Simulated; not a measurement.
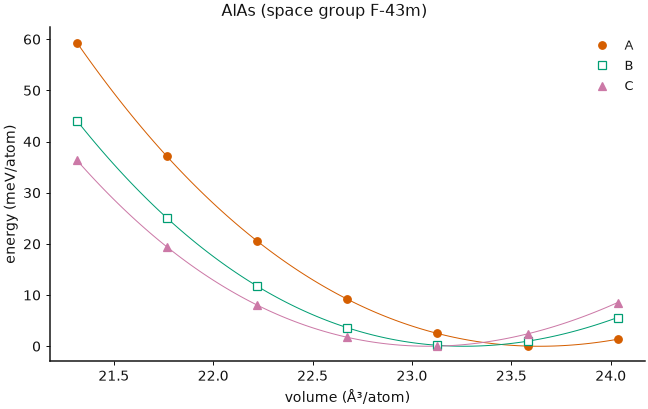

Plotted: energy against volume, with one curve for each functional, for AlAs (space group F-43m). The labels are replaced by letters. In alphabetical order the cases are: B3LYP; HSE03; revPBE0.

Computed with an electronic-structure code: plane-wave DFT, no spin polarisation; energies at scaled volumes of the given cell, shape and fractions fixed, counted from the fit's minimum, third-order Birch-Murnaghan fit. All runs: no spin polarisation.

- k mesh: 4×4×4
- occupations: Fermi–Dirac
- smearing width: 0.05 eV
- potentials: built-in PAW
- wave cutoff: 420 eV
- density cutoff: 1680 eV

### Which letter stands for which functional?

A: B3LYP; B: revPBE0; C: HSE03.

Keep in mind: coarse k mesh; the functional was run on potentials made for another functional (B3LYP, revPBE0).

Run times: 24 timed runs behind this (inputs of 2 atoms) took 4.5 to 79 s of wall time each (median 7.2 s), on 2 threads of various AMD EPYC and Arm Neoverse processors. The hosts were shared, so the times are rough. The program was a development build.
